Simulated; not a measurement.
Al$_{3}$Ni$_{2}$. A set of calculations on one system.

Space group P-3m1; the calculation finds a residual pressure of about 4 GPa at this fixed cell; computed without spin polarisation. The cell comes from a database of computed structures, not from a measurement.

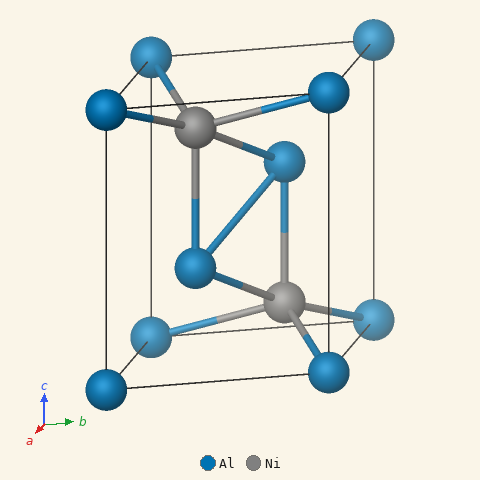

The conventional cell.

Input

```
crystal:
  lattice:
    - [3.9941957288, 0.0, 0.0]
    - [-1.9970978644, 3.4590749688, 0.0]
    - [0.0, 0.0, 4.880862]
  atoms:
    - { symbol: Al, position: [0.0, 0.0, 0.0] }
    - { symbol: Al, position: [0.33333333, 0.66666667, 0.648083] }
    - { symbol: Al, position: [0.66666667, 0.33333333, 0.351917] }
    - { symbol: Ni, position: [0.33333333, 0.66666667, 0.146572] }
    - { symbol: Ni, position: [0.66666667, 0.33333333, 0.853428] }
basis:
  ecutwfc: 500
  fft_grid_basis: typed
kpoints:
  mp_grid: { grid: [12, 12, 8] }
hamiltonian:
  xc: pbe
  pseudopotentials: { kind: paw }
scf:
  occupations: { method: gaussian, width: 0.05 }
output:
  forces: true
  stress: true
  eigenvalues: true
  bader: true
  write_density: true
  volumetric_format: npy
  elf: true
```

Command:

```sh
dft run input.yaml --threads 2 --pin off --max-ram 4096MiB --backend cpu --events-out ev --progress --plain --runs-dir out
```

The picture shows the conventional cell (a = 3.99 Å, b = 3.99 Å, c = 4.88 Å, α = 90.00°, β = 90.00°, γ = 120.00°).

Computed with DFT PBE, scalar-relativistic, plane waves, PAW.

Core electrons are frozen (PAW), so the maps are meaningful between the atoms, not at the nuclei.

### 1. Bonding charge

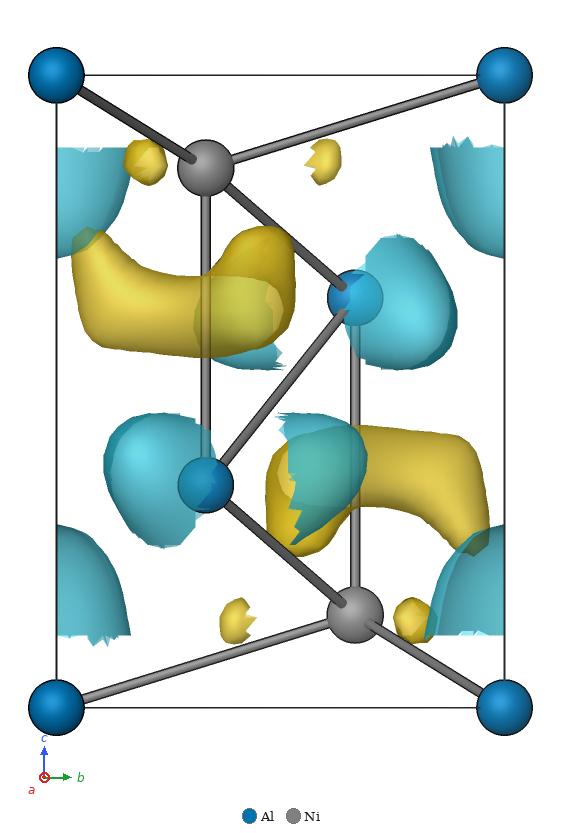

Deformation density (self-consistent density less superposed neutral spherical atoms): yellow surfaces at +0.04 and cyan ones at −0.04 e/Å³, in the conventional cell seen along the a axis (the regions close to the nuclei are left out). Cores are masked to 0.8 Å (Al) and 0.8 Å (Ni).

Question: What does the deformation density say about the bonding?

Answer: Al–Ni (2.41 Å): Δρ is +0.03 e/Å³ at the midpoint. Ni–Ni (2.71 Å): Δρ is +0.015 e/Å³ at the midpoint. Al–Al (2.72 Å): Δρ is +0.02 e/Å³ at the midpoint. Over the whole cell, outside the masked cores, the largest gain, 0.06 e/Å³, lies 1.2 Å from a nickel nucleus and 1.3 Å from an aluminium one, and the largest loss, 0.08 e/Å³, lies 0.9 Å from an aluminium nucleus. In all about 0.17 e an atom is rearranged against the free atoms. Bader charges: Al +1.59 to +1.72 and Ni −2.44 e. Among metals such charges hang on how the charge between the atoms is shared out.

### 2. Moving an atom

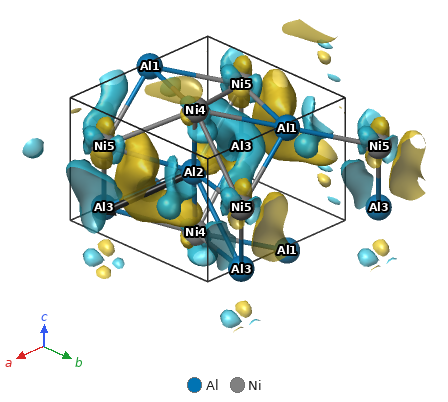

Al2 was moved by 0.05 Å roughly along [2 −1 −1] in the axes of the cell drawn (arrow, not to scale). Change of the density less the rigid motion of the neutral atom's own density: yellow surfaces at +0.002 and cyan ones at −0.002 e/Å³, in the cell of the calculation (origin moved) seen along [111].

Question: Describe the electronic response.

Answer: About 0.03 e is rearranged in the cell. Outside the cores the largest gain, 0.006 e/Å³, lies 1.0 Å from a nickel nucleus and 1.5 Å from an aluminium one, and the largest loss, 0.005 e/Å³, lies 1.0 Å from a nickel nucleus and 1.6 Å from an aluminium one.

Question: How much does the computed force on the atom change?

Answer: The force on it changes by 0.35 eV/Å along the move, against it: a stiffness of about 7 eV/Å² for this sublattice shift.

### 3. Change of volume

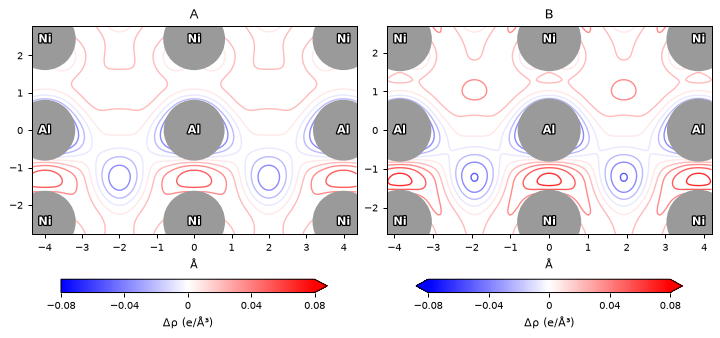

Al$_{3}$Ni$_{2}$: deformation density on the (010) plane of the conventional cell at two volumes, with the same fractional coordinates and one colour scale. Grey discs cover the cores. Panel B has 90 % of the volume of panel A.

Question: How do bonds, bonding charge and pressure respond to this change of volume?

Answer: From A to B, Al–Ni goes from 2.41 to 2.33 Å, and Δρ at its midpoint from +0.03 to +0.04 e/Å³. The pressure is 4 GPa in A and 24 GPa in B. The rearranged charge is 0.17 e an atom in A and 0.17 e in B.

### 4. Taking out a sublattice

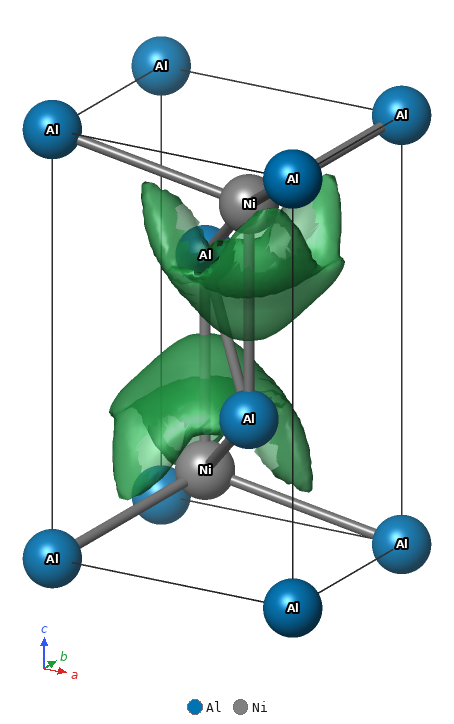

Density of the crystal less the densities of its Al sublattice and of the rest (Ni), each computed alone with the atoms in place (the rest with spin, the Al sublattice without): green surfaces at +0.06, none at −0.06 e/Å³, in the conventional cell seen slightly off an axis (the regions close to the nuclei are left out). Cores are masked to 0.8 Å (Al) and 0.8 Å (Ni).

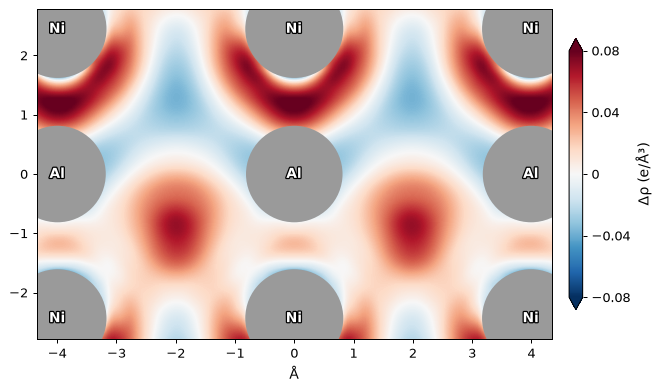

The same field as a map on the (100) plane of the conventional cell, with grey discs over the atomic cores.

Question: Which way does charge flow, and where does it go?

Answer: Over the whole cell, outside the masked cores, the largest gain, 0.11 e/Å³, lies 1.0 Å from a nickel nucleus, and the largest loss, 0.05 e/Å³, lies 0.9 Å from an aluminium nucleus.
About 0.3 e is rearranged for each Al atom.
By Bader's partition Al carries +1.63 e, so it gives electrons to the rest. Among metals such charges hang on how the charge between the atoms is shared out.

Question: What is E(crystal) − E(Al sublattice) − E(rest) for each Al atom?

Answer: E(crystal) − E(Al sublattice) − E(rest) is −3.0 eV for each Al atom (negative: bound). The references are the frozen sublattices, not the elements, so this isn't a formation energy. A moment in a sublattice run without spin would make it less negative.

### 5. Putting it together

The two pressures give a mean stiffness −ΔP/Δln V of about 188 GPa over this range, with the atoms held at their fractional positions.

Run times: 62 s (base cell), 2.1 min (moved atom), 66 s (scaled cell), 27 s (the rest) and 15 s (sublattice Al), on 2 threads of Intel(R) Xeon(R) Platinum 8488C (Sapphire Rapids) (shared host).
